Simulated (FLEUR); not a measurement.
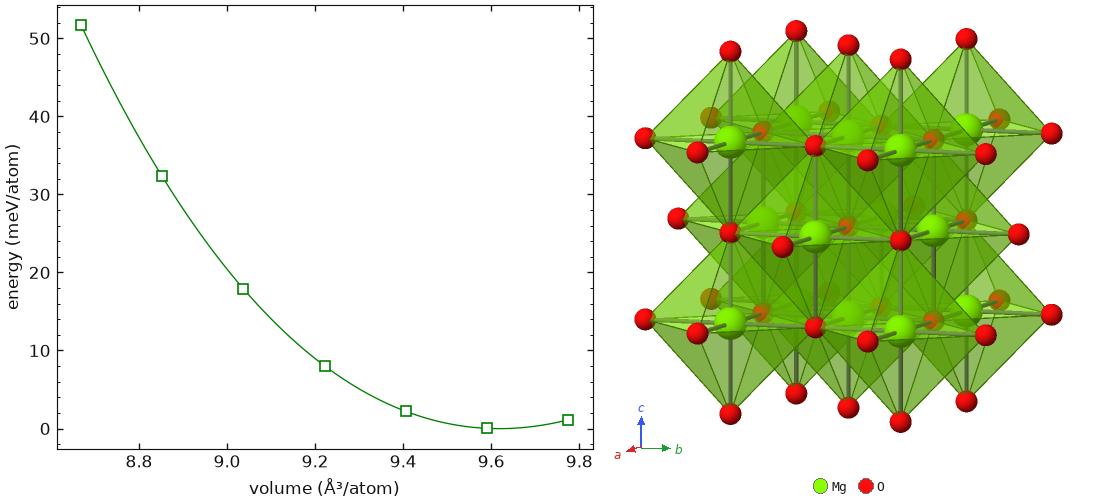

The picture above shows the energy against volume for MgO, space group Fm-3m (No. 225). The conventional cell is drawn beside the plot.

Structure:
```
Mg O
1.0
     0.00000    2.09700    2.09700
     2.09700    0.00000    2.09700
     2.09700    2.09700    0.00000
Mg O
1 1
Direct
  0.00000 0.00000 0.00000
  0.50000 0.50000 0.50000
```

Computed with FLEUR MaX-R8.1 (later development tree): all-electron LAPW DFT, no spin polarisation; energies at scaled volumes of the given cell, shape and fractions fixed, counted from the fit's minimum, third-order Birch-Murnaghan fit. Level: PBE.

```json
{"setting": "k mesh", "value": "11×11×11"}
{"setting": "occupations", "value": "Fermi–Dirac"}
{"setting": "smearing width", "value": "0.05 eV"}
{"setting": "potentials", "value": "all electron"}
{"setting": "program settings", "value": "basis FLAPW, kmax 4.35 1/bohr"}
```

This calculation gives: equilibrium volume 9.62 Å³/atom and bulk modulus 146 GPa.

Now O is replaced by Te on all its sites, which gives MgTe in the same structure. The second calculation uses k mesh 8×8×8. Predict the effect.

The equilibrium volume rises from 9.62 to 26.67 Å³/atom (+177 %) and the bulk modulus falls from 146 to 46 GPa (−68 %).

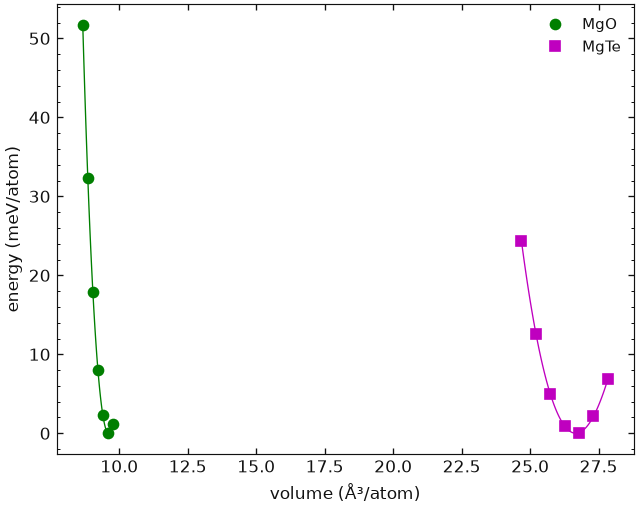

The two results together.

V0 and the bulk modulus come from third-order Birch–Murnaghan fits.
